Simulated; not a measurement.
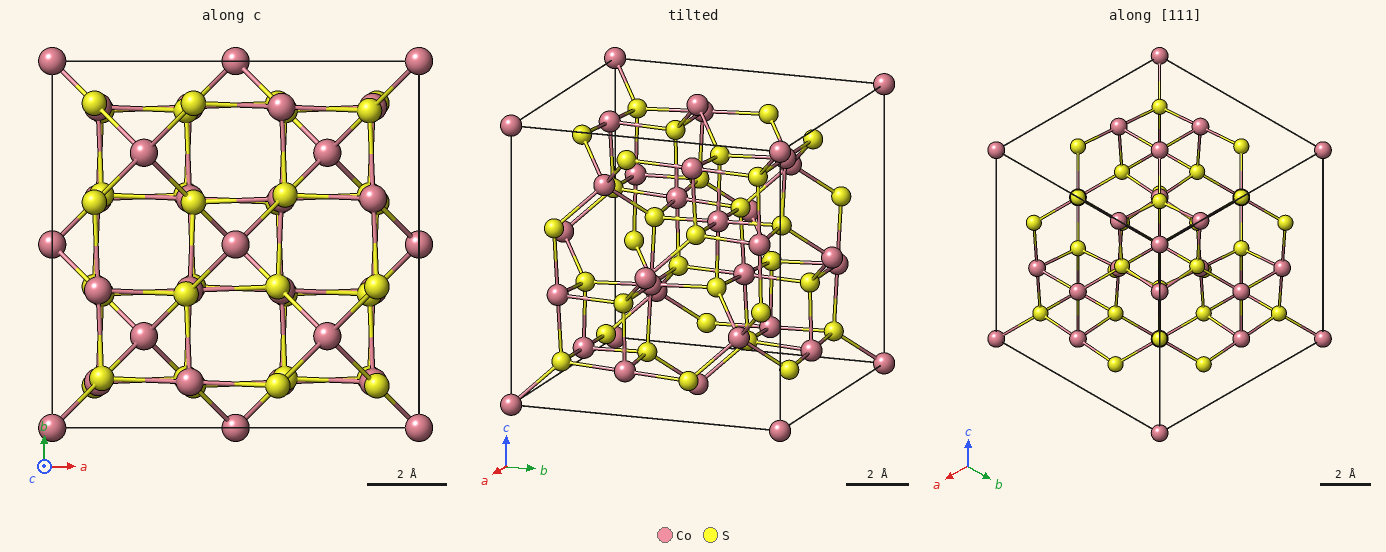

Crystal structure, ball-and-stick style, seen along the c axis, slightly off an axis and along [111]. The parallelepiped is the conventional unit cell.

The box has a = 9.40 Å, b = 9.40 Å, c = 9.40 Å, α = 90.00°, β = 90.00°, γ = 90.00°.

The composition is Co₃S₄.

Which Bravais lattice does it have?

Face-centred cubic.

What lies around S?

Four Co at about 2.2 to 2.3 Å.

What extended units do the bonds make?

The bonds build a three-dimensional framework.

The model was built from a structure as deposited in the Crystallography Open Database. Earlier steps of the study may have refined or changed the cell and positions. The program was used for an electronic-structure calculation on it.

Cost: the run behind this (14 atoms in its input) took 3.8 s of wall time on 2 threads of Arm Neoverse V1, with a peak memory of 0.56 GiB. The host was shared with other jobs. The program was a development build.
